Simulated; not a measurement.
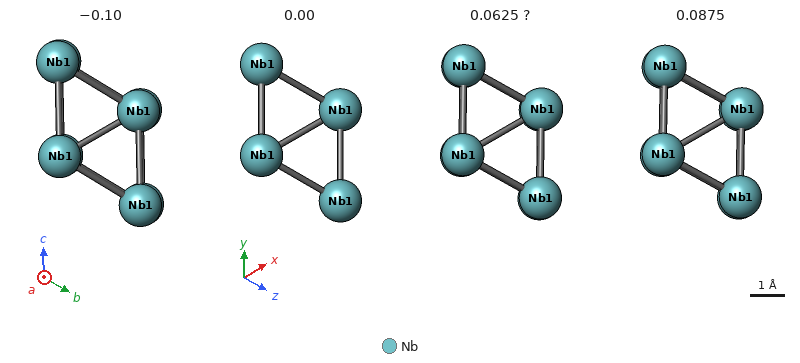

A crystal of Nb (Im-3m): the cell is strained in shear in the yz plane, with the atoms kept at their fractional coordinates. x, y and z are the Cartesian axes of the input. A ball-and-stick model of the cell of the calculation, seen along the a axis.

The calculation used DFT PBEsol, scalar-relativistic, plane waves, PAW. (plane-wave cutoff 420 eV; k-point mesh 20 × 20 × 20; occupations gaussian; smearing width 0.15 eV; no spin polarisation). Energies (free energies at the smearing named) are counted from the cell as listed in its source, which wasn't relaxed.

| engineering shear strain | E − E(ref) (meV/atom) |
| --- | --- |
| −0.1000 | 5.50 |
| −0.0500 | 0.95 |
| 0.0000 | 0.00 |
| 0.0125 | 0.08 |
| 0.0250 | 0.29 |
| 0.0375 | 0.60 |
| 0.0625 | ? |
| 0.0750 | 2.21 |
| 0.0875 | 3.52 |

One row is withheld. What is its energy?

A straight line between the two neighbours gives 1.67 meV/atom. A cubic through the four nearest rows (0.0250, 0.0375, 0.0750, 0.0875) gives, with Lagrange weights, (−0.2000)(0.29) + (0.5000)(0.60) + (1.0000)(2.21) + (−0.3000)(3.52) = 1.40 meV/atom. The calculation gives 1.43 meV/atom, so the cubic is 0.03 meV/atom too low and the straight line 0.24 meV/atom too high, as the curve bends upwards here.

The whole profile:

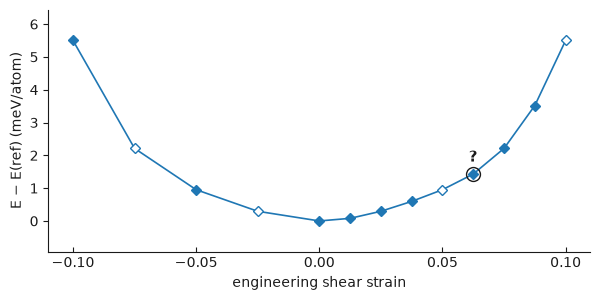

Time and hardware: 9 of the runs behind this (PBEsol single point) took 3 to 17 s of wall time each (median 12 s), on one thread of Arm Neoverse V1. Launch command: `dft run input.yaml --threads 1 --pin off --max-ram 2560MiB --backend cpu --events-out ev --progress --plain --runs-dir out`. The hosts were shared with other jobs. The program was a development build.
